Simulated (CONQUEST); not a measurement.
**Molecular dynamics, with input and output: Ca (part 1 of 3)**

The run: molecular dynamics of Ca (I4/mmm, 2 atoms in the cell). Method and program: Kohn-Sham DFT of a periodic cell, WC, PseudoDojo NC PBEsol, no spin polarisation (CONQUEST 1.3).

The structure derives from a Materials Project entry. The geometry was changed: volume scaled by 1.25.

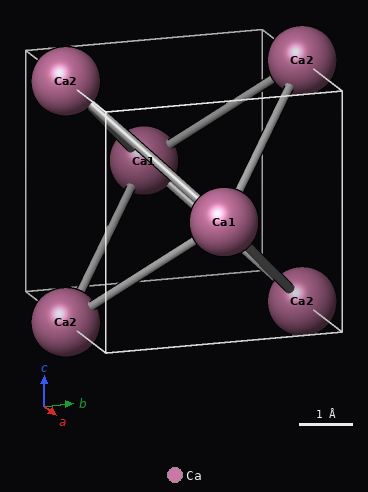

The starting structure (ball-and-stick view of the cell of the calculation, seen slightly off an axis; atoms are numbered from 1 in the order of the input). Near neighbours in the crystal (not all of them lie inside the picture): Ca has 8 Ca at 4.11 Å.

**The input**
```
IO.Title Ca
IO.Coordinates coords.dat
IO.FractionalAtomicCoords T
IO.Iprint 2
IO.Iprint_init 1
General.NumberOfSpecies 1
General.PseudopotentialType hamann
General.DistanceUnits A
General.FunctionalType 104
General.DifferentFunctional T
AtomMove.TypeOfRun md
Grid.GridCutoff 50
DM.SolutionMethod diagon
Diag.MPMesh T
Diag.GammaCentred F
Diag.MPMeshX 3
Diag.MPMeshY 3
Diag.MPMeshZ 3
Diag.kT 0.00099223
minE.SCTolerance 1e-5
SC.MaxIters 100
IO.AtomChargeOutput T
AtomMove.NumSteps 20
AtomMove.WriteExtXYZ T
AtomMove.OutputFreq 1
AtomMove.WriteXSF F
AtomMove.IonTemperature 1000
AtomMove.Timestep 2
MD.Ensemble nvt
General.RNGSeed 783
MD.Thermostat nhc
MD.tauT 100
%block ChemicalSpeciesLabel
1 40.080 Ca
%endblock
```

Command:
```bash
Conquest
```

**Log**
```
Simulation cell dimensions:     4.7314 A  x     4.7510 A  x     4.7510 A

      Atomic coordinates (A )
         Atom         X         Y         Z  Species
            1    0.0000    4.4890    4.4890        1
            2    4.4705    0.0000    0.0000        1

         Monkhorst-Pack mesh:   3 x   3 x   3
         Monkhorst-Pack mesh shift:     0.000000   0.000000   0.000000
        This calculation includes non-local pseudopotentials,
         with a maximum core radius of      9.72104605

    Job title: Ca
    Job to be run: NVT MD run for    20 steps
      Initial ion temperature:  1000.000K

    Ground state search:
      Support functions represented with PAO basis
      1:1 PAO to SF mapping
      Non-spin-polarised electrons
      Solving for the K matrix using diagonalisation
      Using Fermi-Dirac smearing

    Integration grid size:     32 x   32 x   32

    Integration grid spacing:  0.148 A  x 0.148 A  x 0.148 A

    Number of species:  1
    --------------------------------------------------------
    |   #  mass (au)  Charge (e)  SF Rad (A )  NSF  Label  |
    --------------------------------------------------------
    |   1     40.080      10.000        5.345    5  Ca     |
    --------------------------------------------------------
          SCF tolerance:                 0.00001000
          SCF iterations:               100

    The functional used will be GGA WC

           radial cut-off to be used is taken to be max PAO cut-off radius for this species:    9.721046

           greatest ang. mom. for making density from PAOs:  1
    Minimum blocs/proc is      512. Maximum blocs/proc is      512
    set_atom_dens: In set_atomic_density, electrons :      20.000000000000
 matrix_size & matrix_size_padH =           10          10

    Screened ion int: energy:     -56.743041744622 Ha

    md_run: starting MD run with     20 steps
    init_md: MD ensemble is nvt
    init_vel: initial kinetic energy is    1000.000 K
    init_thermo: starting
    init_nhc: Parameters:
       Number of NHC thermostats n_nhc =          5
       NHC velocity drag factor t_drag =      1.00000000
       Multiple time step order  n_mts =          1
       Yoshida-Suzuki order      n_ys  =          1
      YS time steps:          2.00
      ion  NHC masses:    4.812906    0.802151    0.802151    0.802151    0.802151
    init_thermo: Thermostat type: nhc
    init_thermo: Extended system: T
    init_thermo:Target temperature        T_ext =    1000.00
    init_thermo:Coupling time period      tau_T =     100.00
    init_baro:Barostat type:   none
    init_baro:Extended system: T
      PulayMixSC: Starting Pulay mixing, A_up =  0.500 A_dn =  0.500
      PulayMixSC: Spin non-polarised calculation.
          Harris-Foulkes Energy            :       -77.198907938091864 Ha
      PulayMixSC: Pulay iteration     1 residual:              0.52856E-03
          Harris-Foulkes Energy            :       -77.198946332352122 Ha
      PulayMixSC: Pulay iteration     2 residual:              0.26428E-03
          Harris-Foulkes Energy            :       -77.198958309243721 Ha
      PulayMixSC: Pulay iteration     3 residual:              0.17911E-16
      PulayMixSC: Reached SCF tolerance of  0.17911E-16 after      3 iterations
      | Number of electrons      =        20.000025
      |* Harris-Foulkes energy   =       -77.198958309243721 Ha
      |* DFT total energy        =       -77.198958309243608 Ha

      force: Maximum force :        0.00000000(Ha/A ) on atom         2 in z direction
      force: Force Residual:        0.00000000 Ha/A
      force: Total stress:         -3.59335508    -3.60569648    -3.60569648 GPa
      force: Average pressure:      3.60158268 GPa

      get_E_and_F: Change in energy during last step of electronic optimisation: -0.11977E-04

    MD step:      0 KE:         0.00950030 Ha IntEnergy:         -77.19895831 Ha TotalEnergy:         -77.18945801 Ha
    Ionic temperature       :   1000.00000000 K
    write_md_data: starting

    md_run: iteration     1
    integrate_pt: first call
    update_pos_and_box: starting

    Screened ion int: energy:     -56.742965077780 Ha

      PulayMixSC: Starting Pulay mixing, A_up =  0.500 A_dn =  0.500
      PulayMixSC: Spin non-polarised calculation.
          Harris-Foulkes Energy            :       -77.198912368153358 Ha
      PulayMixSC: Pulay iteration     1 residual:              0.16457E-04
          Harris-Foulkes Energy            :       -77.198911311981149 Ha
      PulayMixSC: Pulay iteration     2 residual:              0.82287E-05
      PulayMixSC: Reached SCF tolerance of  0.82287E-05 after      2 iterations
      | Number of electrons      =        20.000013
      |* Harris-Foulkes energy   =       -77.198911311981149 Ha
      |* DFT total energy        =       -77.198910959921761 Ha

      force: Maximum force :        0.00213193(Ha/A ) on atom         1 in z direction
      force: Force Residual:        0.00219109 Ha/A
      force: Total stress:         -3.59309769    -3.62029474    -3.60924335 GPa
      force: Average pressure:      3.60754526 GPa

      get_E_and_F: Change in energy during last step of electronic optimisation:  0.10562E-05
    integrate_pt: second call

    MD step:      1 KE:         0.00879681 Ha IntEnergy:         -77.19891131 Ha TotalEnergy:         -77.19011450 Ha
    Ionic temperature       :    925.95131249 K
    Maximum force:               0.00213193 Ha/A
    Force Residual:              0.00219109 Ha/A
    Energy change:               0.00004700 Ha
    Conserved quantity H'   :    -77.18483656 Ha
    Components of conserved quantity
    Kinetic energy          :      0.00879681 Ha
    Potential energy        :    -77.19891131 Ha
    Nose-Hoover energy      :      0.00656639 Ha

      Simulation cell dimensions:     4.7314 A  x     4.7510 A  x     4.7510 A

      Atomic coordinates (A )
         Atom         X         Y         Z  Species
            1    8.9346    4.4871    4.4611        1
            2    4.4769    0.0019    0.0280        1
    get_T_and_KE: KE:     0.008172 Ha
    get_T_and_KE: T:    860.186861 K
    get_P_and_stress:  P:     3.829951 GPa
    get_P_and_stress: PV:     0.000000 Ha
    write_md_data: starting

    md_run: iteration     2
    integrate_pt: first call
    update_pos_and_box: starting

    Screened ion int: energy:     -56.742757544734 Ha

      PulayMixSC: Starting Pulay mixing, A_up =  0.500 A_dn =  0.500
      PulayMixSC: Spin non-polarised calculation.
          Harris-Foulkes Energy            :       -77.198793567066119 Ha
      PulayMixSC: Pulay iteration     1 residual:              0.15294E-04
          Harris-Foulkes Energy            :       -77.198792657968838 Ha
      PulayMixSC: Pulay iteration     2 residual:              0.76468E-05
      PulayMixSC: Reached SCF tolerance of  0.76468E-05 after      2 iterations
      | Number of electrons      =        20.000011
      |* Harris-Foulkes energy   =       -77.198792657968838 Ha
      |* DFT total energy        =       -77.198792354918581 Ha

      force: Maximum force :        0.00424892(Ha/A ) on atom         2 in z direction
      force: Force Residual:        0.00437972 Ha/A
      force: Total stress:         -3.59630577    -3.63108774    -3.55635624 GPa
      force: Average pressure:      3.59458325 GPa

      get_E_and_F: Change in energy during last step of electronic optimisation:  0.90910E-06
    integrate_pt: second call

    MD step:      2 KE:         0.00750092 Ha IntEnergy:         -77.19879266 Ha TotalEnergy:         -77.19129173 Ha
    Ionic temperature       :    789.54633595 K
    Maximum force:               0.00424892 Ha/A
    Force Residual:              0.00437972 Ha/A
    Energy change:               0.00011865 Ha
    Conserved quantity H'   :    -77.18472535 Ha
    Components of conserved quantity
    Kinetic energy          :      0.00750092 Ha
    Potential energy        :    -77.19879266 Ha
    Nose-Hoover energy      :      0.00766411 Ha

      Simulation cell dimensions:     4.7314 A  x     4.7510 A  x     4.7510 A

      Atomic coordinates (A )
         Atom         X         Y         Z  Species
            1    8.9287    4.4853    4.4352        1
            2    4.4828    0.0038    0.0538        1
    get_T_and_KE: KE:     0.006976 Ha
    get_T_and_KE: T:    734.312502 K
    get_P_and_stress:  P:     3.784444 GPa
    get_P_and_stress: PV:     0.000000 Ha
    write_md_data: starting

    md_run: iteration     3
    integrate_pt: first call
    update_pos_and_box: starting

    Screened ion int: energy:     -56.742449556334 Ha

      PulayMixSC: Starting Pulay mixing, A_up =  0.500 A_dn =  0.500
      PulayMixSC: Spin non-polarised calculation.
          Harris-Foulkes Energy            :       -77.198638166770905 Ha
      PulayMixSC: Pulay iteration     1 residual:              0.14300E-04
          Harris-Foulkes Energy            :       -77.198637381004801 Ha
      PulayMixSC: Pulay iteration     2 residual:              0.71501E-05
      PulayMixSC: Reached SCF tolerance of  0.71501E-05 after      2 iterations
      | Number of electrons      =        20.000009
      |* Harris-Foulkes energy   =       -77.198637381004801 Ha
      |* DFT total energy        =       -77.198637119056613 Ha

      force: Maximum force :        0.00563168(Ha/A ) on atom         1 in z direction
      force: Force Residual:        0.00586309 Ha/A
      force: Total stress:         -3.60145729    -3.63757451    -3.49990291 GPa
      force: Average pressure:      3.57964490 GPa

      get_E_and_F: Change in energy during last step of electronic optimisation:  0.78577E-06
    integrate_pt: second call

    MD step:      3 KE:         0.00636527 Ha IntEnergy:         -77.19863738 Ha TotalEnergy:         -77.19227211 Ha
    Ionic temperature       :    670.00806611 K
    Maximum force:               0.00563168 Ha/A
    Force Residual:              0.00586309 Ha/A
    Energy change:               0.00015528 Ha
    Conserved quantity H'   :    -77.18460800 Ha
    Components of conserved quantity
    Kinetic energy          :      0.00636527 Ha
    Potential energy        :    -77.19863738 Ha
    Nose-Hoover energy      :      0.00856625 Ha

      Simulation cell dimensions:     4.7314 A  x     4.7510 A  x     4.7510 A

      Atomic coordinates (A )
         Atom         X         Y         Z  Species
            1    8.9233    4.4836    4.4113        1
            2    4.4882    0.0054    0.0777        1
    get_T_and_KE: KE:     0.005941 Ha
    get_T_and_KE: T:    625.397131 K
    get_P_and_stress:  P:     3.741345 GPa
    get_P_and_stress: PV:     0.000000 Ha
    write_md_data: starting

    md_run: iteration     4
    integrate_pt: first call
    update_pos_and_box: starting

    Screened ion int: energy:     -56.742066075056 Ha

      PulayMixSC: Starting Pulay mixing, A_up =  0.500 A_dn =  0.500
      PulayMixSC: Spin non-polarised calculation.
          Harris-Foulkes Energy            :       -77.198467136181563 Ha
      PulayMixSC: Pulay iteration     1 residual:              0.13459E-04
          Harris-Foulkes Energy            :       -77.198466451816870 Ha
      PulayMixSC: Pulay iteration     2 residual:              0.67295E-05
      PulayMixSC: Reached SCF tolerance of  0.67295E-05 after      2 iterations
      | Number of electrons      =        20.000008
      |* Harris-Foulkes energy   =       -77.198466451816870 Ha
      |* DFT total energy        =       -77.198466223666372 Ha

      force: Maximum force :        0.00649124(Ha/A ) on atom         2 in z direction
      force: Force Residual:        0.00683284 Ha/A
      force: Total stress:         -3.61055948    -3.65006332    -3.46207710 GPa
      force: Average pressure:      3.57423330 GPa

      get_E_and_F: Change in energy during last step of electronic optimisation:  0.68436E-06
    integrate_pt: second call

    MD step:      4 KE:         0.00540804 Ha IntEnergy:         -77.19846645 Ha TotalEnergy:         -77.19305841 Ha
    Ionic temperature       :    569.25010419 K
    Maximum force:               0.00649124 Ha/A
    Force Residual:              0.00683284 Ha/A
    Energy change:               0.00017093 Ha
    Conserved quantity H'   :    -77.18449216 Ha
    Components of conserved quantity
    Kinetic energy          :      0.00540804 Ha
    Potential energy        :    -77.19846645 Ha
    Nose-Hoover energy      :      0.00928751 Ha

      Simulation cell dimensions:     4.7314 A  x     4.7510 A  x     4.7510 A

      Atomic coordinates (A )
         Atom         X         Y         Z  Species
            1    8.9183    4.4821    4.3893        1
            2    4.4933    0.0069    0.0998        1
    get_T_and_KE: KE:     0.005075 Ha
    get_T_and_KE: T:    534.222410 K
    get_P_and_stress:  P:     3.712360 GPa
    get_P_and_stress: PV:     0.000000 Ha
    write_md_data: starting

    md_run: iteration     5
    integrate_pt: first call
    update_pos_and_box: starting

    Screened ion int: energy:     -56.741626391665 Ha

      PulayMixSC: Starting Pulay mixing, A_up =  0.500 A_dn =  0.500
      PulayMixSC: Spin non-polarised calculation.
          Harris-Foulkes Energy            :       -77.198294250901682 Ha
      PulayMixSC: Pulay iteration     1 residual:              0.12749E-04
          Harris-Foulkes Energy            :       -77.198293648984304 Ha
      PulayMixSC: Pulay iteration     2 residual:              0.63744E-05
      PulayMixSC: Reached SCF tolerance of  0.63744E-05 after      2 iterations
      | Number of electrons      =        20.000007
      |* Harris-Foulkes energy   =       -77.198293648984304 Ha
      |* DFT total energy        =       -77.198293448315923 Ha

      force: Maximum force :        0.00689868(Ha/A ) on atom         1 in z direction
      force: Force Residual:        0.00737426 Ha/A
      force: Total stress:         -3.62491720    -3.66957874    -3.42672653 GPa
      force: Average pressure:      3.57374082 GPa

      get_E_and_F: Change in energy during last step of electronic optimisation:  0.60192E-06
    integrate_pt: second call

    MD step:      5 KE:         0.00462122 Ha IntEnergy:         -77.19829365 Ha TotalEnergy:         -77.19367243 Ha
    Ionic temperature       :    486.42915738 K
    Maximum force:               0.00689868 Ha/A
    Force Residual:              0.00737426 Ha/A
    Energy change:               0.00017280 Ha
    Conserved quantity H'   :    -77.18438491 Ha
    Components of conserved quantity
    Kinetic energy          :      0.00462122 Ha
    Potential energy        :    -77.19829365 Ha
    Nose-Hoover energy      :      0.00985305 Ha

      Simulation cell dimensions:     4.7314 A  x     4.7510 A  x     4.7510 A

      Atomic coordinates (A )
         Atom         X         Y         Z  Species
            1    8.9137    4.4807    4.3688        1
            2    4.4979    0.0083    0.1202        1
    get_T_and_KE: KE:     0.004365 Ha
    get_T_and_KE: T:    459.447592 K
    get_P_and_stress:  P:     3.692534 GPa
    get_P_and_stress: PV:     0.000000 Ha
    write_md_data: starting

    md_run: iteration     6
    integrate_pt: first call
    update_pos_and_box: starting

    Screened ion int: energy:     -56.741144795359 Ha

      PulayMixSC: Starting Pulay mixing, A_up =  0.500 A_dn =  0.500
      PulayMixSC: Spin non-polarised calculation.
          Harris-Foulkes Energy            :       -77.198127227015675 Ha
      PulayMixSC: Pulay iteration     1 residual:              0.12153E-04
          Harris-Foulkes Energy            :       -77.198126691553171 Ha
      PulayMixSC: Pulay iteration     2 residual:              0.60767E-05
      PulayMixSC: Reached SCF tolerance of  0.60767E-05 after      2 iterations
      | Number of electrons      =        20.000007
      |* Harris-Foulkes energy   =       -77.198126691553171 Ha
      |* DFT total energy        =       -77.198126513037607 Ha

      force: Maximum force :        0.00705353(Ha/A ) on atom         2 in z direction
      force: Force Residual:        0.00767249 Ha/A
      force: Total stress:         -3.63685541    -3.68896468    -3.40359132 GPa
      force: Average pressure:      3.57647047 GPa

      get_E_and_F: Change in energy during last step of electronic optimisation:  0.53546E-06
    integrate_pt: second call

    MD step:      6 KE:         0.00398355 Ha IntEnergy:         -77.19812669 Ha TotalEnergy:         -77.19414315 Ha
    Ionic temperature       :    419.30753163 K
    Maximum force:               0.00705353 Ha/A
    Force Residual:              0.00767249 Ha/A
    Energy change:               0.00016696 Ha
    Conserved quantity H'   :    -77.18429009 Ha
    Components of conserved quantity
    Kinetic energy          :      0.00398355 Ha
    Potential energy        :    -77.19812669 Ha
    Nose-Hoover energy      :      0.01029051 Ha

      Simulation cell dimensions:     4.7314 A  x     4.7510 A  x     4.7510 A

      Atomic coordinates (A )
         Atom         X         Y         Z  Species
            1    8.9094    4.4794    4.3499        1
            2    4.5021    0.0096    0.1392        1
    get_T_and_KE: KE:     0.003789 Ha
    get_T_and_KE: T:    398.780752 K
    get_P_and_stress:  P:     3.679577 GPa
    get_P_and_stress: PV:     0.000000 Ha
    write_md_data: starting

    md_run: iteration     7
    integrate_pt: first call
    update_pos_and_box: starting

    Screened ion int: energy:     -56.740631594990 Ha

      PulayMixSC: Starting Pulay mixing, A_up =  0.500 A_dn =  0.500
      PulayMixSC: Spin non-polarised calculation.
          Harris-Foulkes Energy            :       -77.197968441912195 Ha
      PulayMixSC: Pulay iteration     1 residual:              0.11653E-04
          Harris-Foulkes Energy            :       -77.197967960046967 Ha
      PulayMixSC: Pulay iteration     2 residual:              0.58267E-05
      PulayMixSC: Reached SCF tolerance of  0.58267E-05 after      2 iterations
      | Number of electrons      =        20.000007
      |* Harris-Foulkes energy   =       -77.197967960046967 Ha
      |* DFT total energy        =       -77.197967799398938 Ha

      force: Maximum force :        0.00715764(Ha/A ) on atom         1 in z direction
      force: Force Residual:        0.00792498 Ha/A
      force: Total stress:         -3.65120439    -3.71183951    -3.40366271 GPa
      force: Average pressure:      3.58890220 GPa

      get_E_and_F: Change in energy during last step of electronic optimisation:  0.48187E-06
    integrate_pt: second call
```

The WC dynamics run behind this needed 29 s of wall time on one thread of Intel Xeon Platinum 8488C (Sapphire Rapids). The host was shared with other jobs, which can slow a run.
